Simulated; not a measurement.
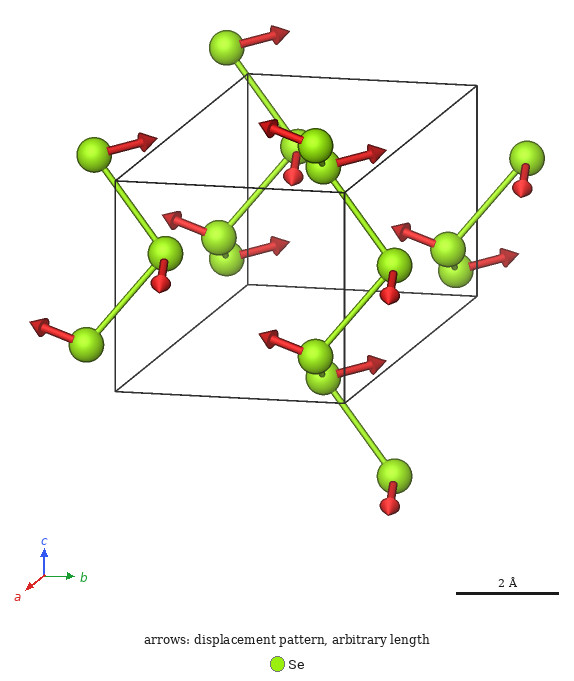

The lowest optical mode of crystalline Se, space group P3₁21 (No. 152), at the zone centre. Displacements are drawn as red arrows; their common scale and sign are arbitrary. Style: ball-and-stick. Shown: the cell of the calculation, from a free direction.

Theory: DFT PBE, scalar-relativistic, plane waves, PAW.

Input
```yaml
crystal:
  lattice:
    - [4.5257156281, 0.0, 0.0]
    - [-2.2628578141, 3.9193847043, 0.0]
    - [0.0, 0.0, 5.0436524507]
  atoms:
    - { symbol: Se, position: [0.2185979024, 0.0, 0.3333333333] }
    - { symbol: Se, position: [0.0, 0.2185979024, 0.6666666667] }
    - { symbol: Se, position: [0.7814020976, 0.7814020976, 0.0] }
basis:
  ecutwfc: 420
kpoints:
  mp_grid: { grid: [6, 6, 6] }
hamiltonian:
  xc: pbe
scf:
  occupations: { method: fixed }
output:
  eigenvalues: true
phonons:
  method: dfpt
  dielectric: true
  rigid_motions: translations
  eigenvectors: true
```

Run as
```bash
dft run input.yaml --threads 1 --pin off --max-ram 3072MiB --backend cpu --events-out ev --progress --plain --runs-dir out
```

Frequencies are those without the non-analytic (LO–TO) term.

Question: Is this crystal at a minimum with respect to the drawn distortion?

Answer: Yes: this softest mode has a real frequency, and so have all others here. That speaks for this wave vector alone: the rest of the zone isn't judged here. This is the A₂ mode at 86 cm⁻¹, the lowest optical level, infrared-active by symmetry. Atoms of one kind move against one another, with no net shift of their sublattice; the Se–Se bond lengths don't change to first order, so for these it is a bending, tilting or sliding motion. Its infrared intensity is 0.4 (D/Å)²/amu.

The PBE phonon run behind this needed 12 min of wall time on one thread of Intel Xeon at 2.5 GHz (Skylake/Cascade Lake), with a peak memory of 1.6 GiB. The host was shared, so the time is rough. The program was a development build.
